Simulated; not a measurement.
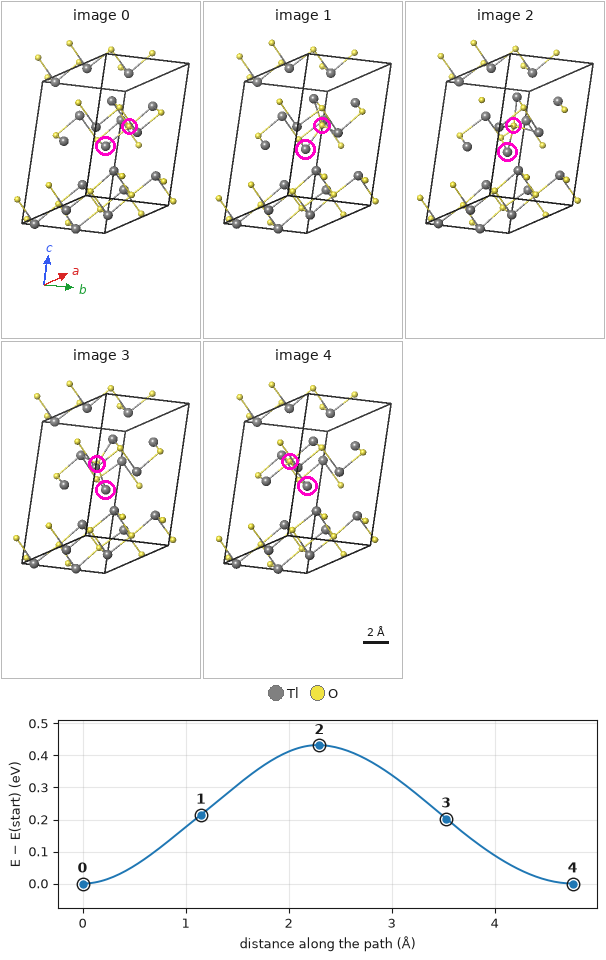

NEB run on a defect cell of composition Tl16O7 with an O vacancy (23 atoms in the cell). Images are numbered from 0 (start) to 4 (end). A ball-and-stick model of the reduced simulation cell (origin moved), seen from a free direction. The atoms that move most are ringed. Lengths and directions refer to the drawn axes. Bonds to atoms that aren't drawn are left out.

These are results of DFT, PAW plane waves, PBE, not measurements. Settings: plane-wave cutoff 420 eV; k-point mesh 2 × 2 × 1; Fermi-Dirac smearing 0.1 eV; 3 movable images; climbing image; force threshold 0.05 eV/Å; iteration limit 40.

Q: Describe the mechanism and the energy profile.

A: The barrier is about 0.43 eV in both directions, with image 2 at the top; the ends have the same energy. An O atom travels furthest, 3.55 Å from end to end, along −b, on a path that bends up to 0.19 Å away from the straight line. At the highest image its nearest neighbour (Tl) is 2.34 Å away, against 2.54 Å at the start, and the surrounding atoms stand up to 0.69 Å off the mean of their end positions. The band converged in 17 iterations. The largest component of the band force went from 6.4 to 0.023 eV/Å. The climbing image converged on the top of the path. Its curvatures weren't checked.

Limits of the set-up: the k-point mesh may be coarse for a cell with partly filled bands; the periodic images lie only 7.1 Å apart, so the values are limited by the cell's size.

Cost: 8.4 min on 4 threads of Arm Neoverse V1, on a shared host, peak memory 2.5 GiB.
